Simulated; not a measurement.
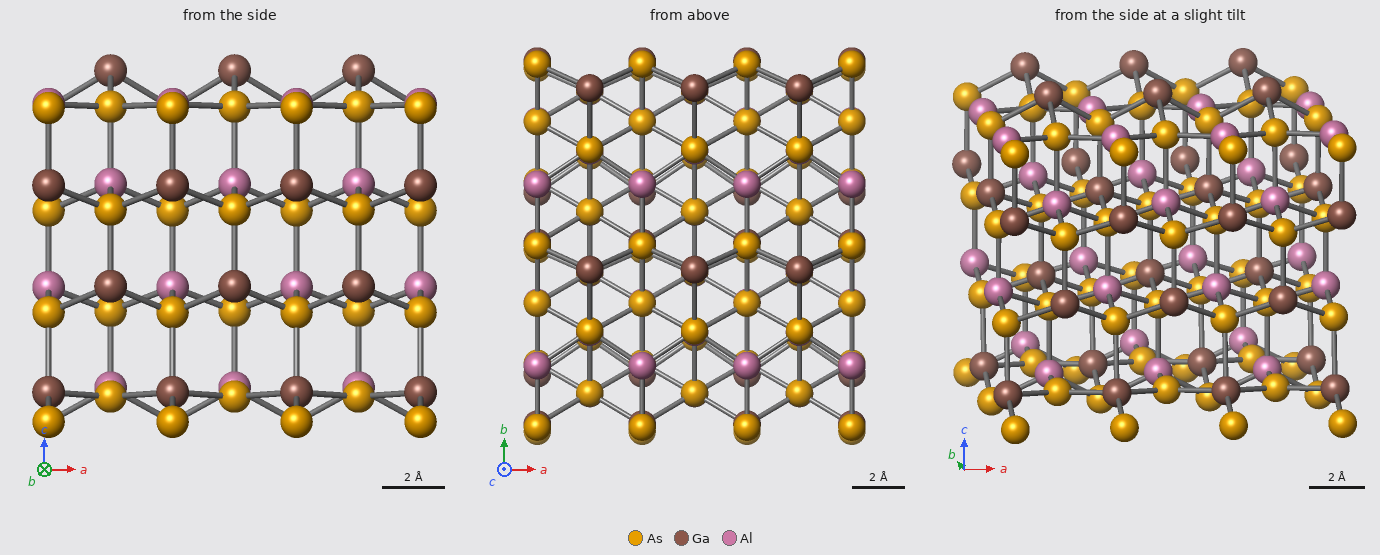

A ball-and-stick picture of a periodic slab, seen from the side, from above and from the side at a slight tilt. The surface normal points up in side views; the vacuum is left out. 3×2 cells are drawn in the plane, with atoms at the edges repeated.

The cell holds 4 Al, 4 Ga, 8 As. The slab was cut from bulk AlGaAs2 (R3m).

### Which species face the vacuum on either side?

The top face ends in Ga, the bottom face in As. The faces differ, so the slab can carry a dipole.

### Estimate the thickness.

About 11 Å from the lowest to the highest atom.

### Name the atomic layers in order from the top face down.

Eight planes: Ga / AlAs2 / AlGa / As / AlGa / As / AlGaAs / As.

### On which plane does the slab lie?

(0 1 2).

All computed values are from DFT PBE, scalar-relativistic, plane waves, PAW. Settings: plane-wave cutoff 420 eV, k-points on a 7×4×1 grid, Gaussian smearing of 0.05 eV, no spin polarisation.

### How much energy takes an electron from the Fermi level to the vacuum on each side?

4.24 eV at the top and 5.50 eV at the bottom.

The structure was taken from a structure listed in the Materials Project, from which, or from its relaxed cell, a slab was cut. The atoms were relaxed in a fixed cell with DFT PBE, scalar-relativistic, plane waves, PAW.

Run time: the PBE relaxation behind this (16 atoms in its input) took 21 min (wall time) on 2 threads of Intel Xeon at 2.5 GHz (Skylake/Cascade Lake), with a peak memory of 1.7 GiB. Launch command: `dft run input.yaml --threads 2 --pin off --max-ram 5120MiB --backend cpu --events-out ev --progress --plain --runs-dir out`. The host was shared, so the time is rough. The program was a development build.
